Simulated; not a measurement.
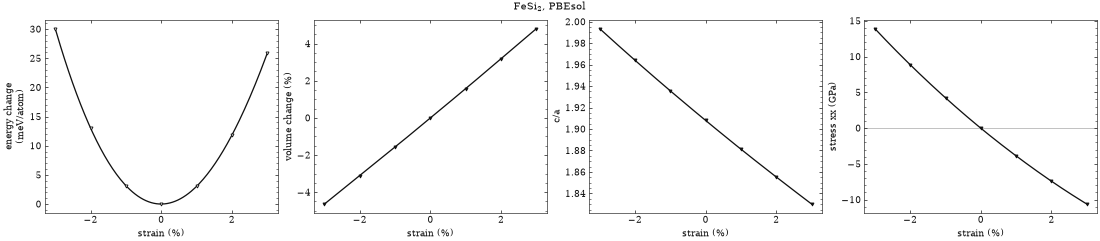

Figure. Energy change, volume change, c/a and stress xx against strain for FeSi₂, space group P4/mmm (No. 123).

The stress yy equals the stress xx.

The energy rises on both sides of the starting structure, which is therefore the lowest of these points. The energy change is 30.09 meV/atom at strain −3 % and 25.85 meV/atom at 3 %; the lowest computed point is at strain 0 % (0.00 meV/atom). The volume change rises from −4.64 % at strain −3 % to 4.81 % at 3 %. The c/a falls from 1.9936 at strain −3 % to 1.8301 at 3 %. The stress xx falls from 13.91 GPa at strain −3 % to −10.62 GPa at 3 %, and changes sign near 0 %.

Computed with an electronic-structure code: energy, stress and cell of a relaxed crystal along a series of strains, atoms and what the cell freedom names relaxed within the symmetry; stress is positive in compression; plane waves with PAW datasets, Γ-centred k mesh; energies extrapolated to zero smearing. Level: PBEsol, no spin polarisation.

wave cutoff 420 eV; k mesh 16×16×8; occupations Gaussian; smearing width 0.1 eV; strain kind biaxial in the ab plane; cell freedom length and tilt of c free.

Starting cell:
```yaml
crystal:
  lattice:
    - [2.67628, 0.00000, 0.00000]
    - [0.00000, 2.67628, 0.00000]
    - [0.00000, 0.00000, 5.10636]
  atoms:
    - { symbol: Fe, position: [0.00000, 0.00000, 0.00000] }
    - { symbol: Si, position: [0.50000, 0.50000, 0.27193] }
    - { symbol: Si, position: [0.50000, 0.50000, 0.72807] }
```

Caveats: no spin polarisation, a magnetic state may lie lower.

Wall times with 3 atoms in the input: PBEsol single point, 7.7 s; PBEsol cell relaxation (6 runs), 36 to 64 s each. They ran on one thread (processor not recorded). Launch command: `dft run input.yaml --threads 1 --pin off --max-ram 1331MiB --backend cpu --events-out ev --progress --plain --runs-dir out`. This isn't a like-for-like benchmark. The program was a development build.
